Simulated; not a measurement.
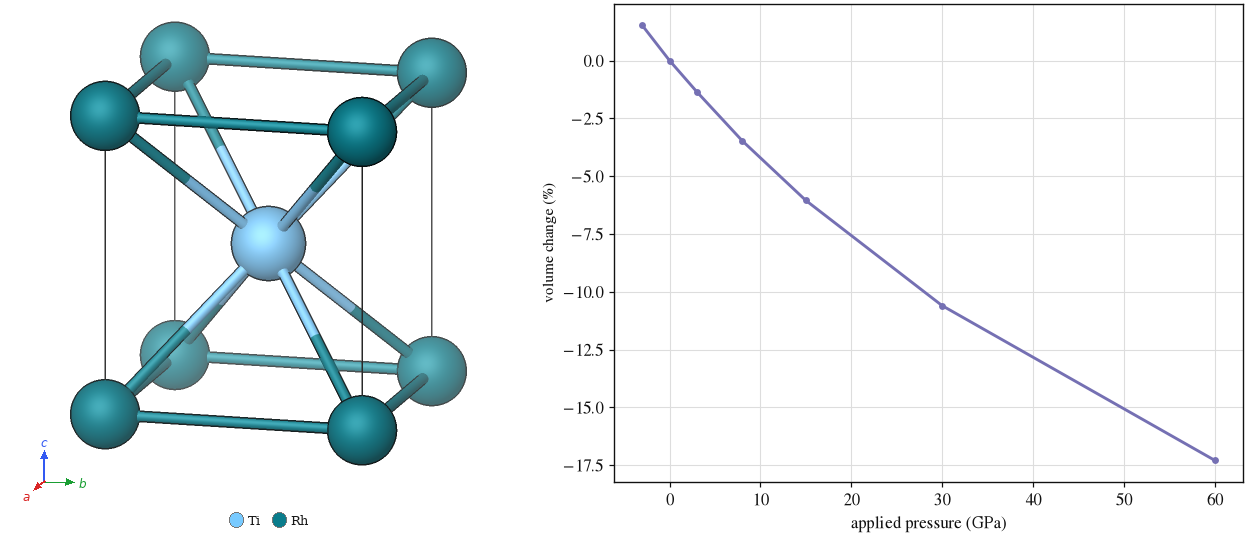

Plotted: volume change against applied pressure for TiRh, space group P4/mmm (No. 123). The conventional cell is drawn beside the plot.

Cell as given: a = 2.926 Å, b = 2.926 Å, c = 3.370 Å, α = 90.00°, β = 90.00°, γ = 90.00°; 2 atoms.

How it was computed, with an electronic-structure code: volume, enthalpy and cell of a crystal along a series of hydrostatic pressures at zero temperature, keeping its symmetry; changes are against the given cell; the k mesh follows the cell and the gap; plane waves with PAW datasets, Γ-centred k mesh. Level: PBEsol, no spin polarisation.

- wave cutoff: 420 eV
- occupations: Gaussian
- k mesh at zero pressure: 14×14×12
- smearing width at zero pressure: 0.1 eV

Read off the course of the volume change.

It falls from 1.52 % at applied pressure −3 GPa to −17.29 % at 60 GPa.

Is there a gap?

No, the levels on the k mesh show a metal at every point.

Cost: 7 timed runs behind this (inputs of 2 atoms) took 24 to 41 s of wall time each (median 25 s), on one thread of Arm Neoverse V2. Among them: PBEsol cell relaxation, 34 s. The hosts were shared with other jobs. The program was a development build.
